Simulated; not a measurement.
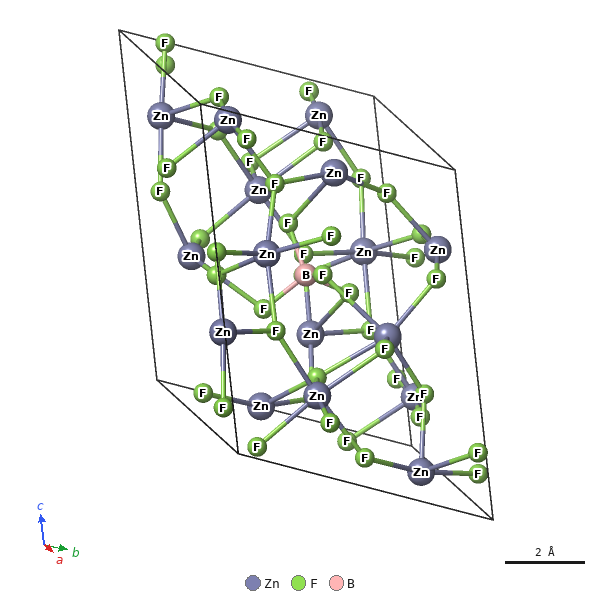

A ball-and-stick rendering, viewed slightly off an axis. The parallelepiped is the supercell. The host is ZnF₂, in a cell of 48 sites, and the cell carries a charge of +3.

### How does this supercell depart from the perfect host?

An interstitial boron atom. It is bonded to four F in a distorted tetrahedral arrangement at about 1.4 Å.

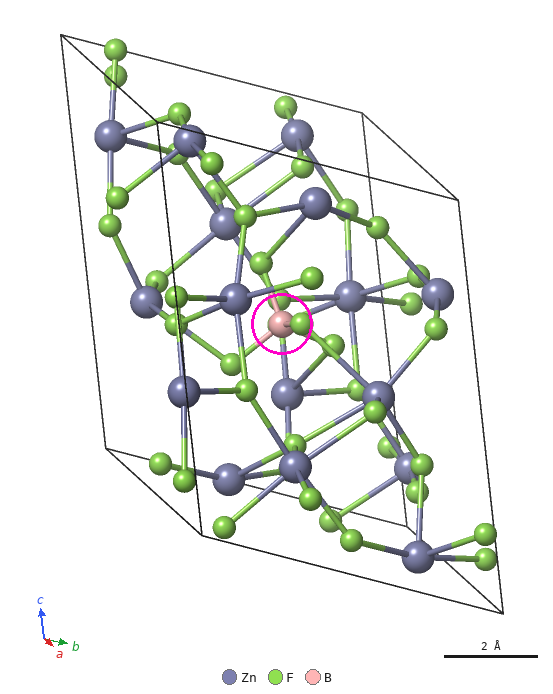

The same cell with a ring at the defect's site.

The atoms were relaxed in the host's cell with DFT PBE, scalar-relativistic, plane waves, PAW.

The PBE relaxation behind this (49 atoms in its input) needed 92 s of wall time on 4 threads of Arm Neoverse V1, with a peak memory of 2.4 GiB. The machine was shared, so the time is rough. The program was a development build.
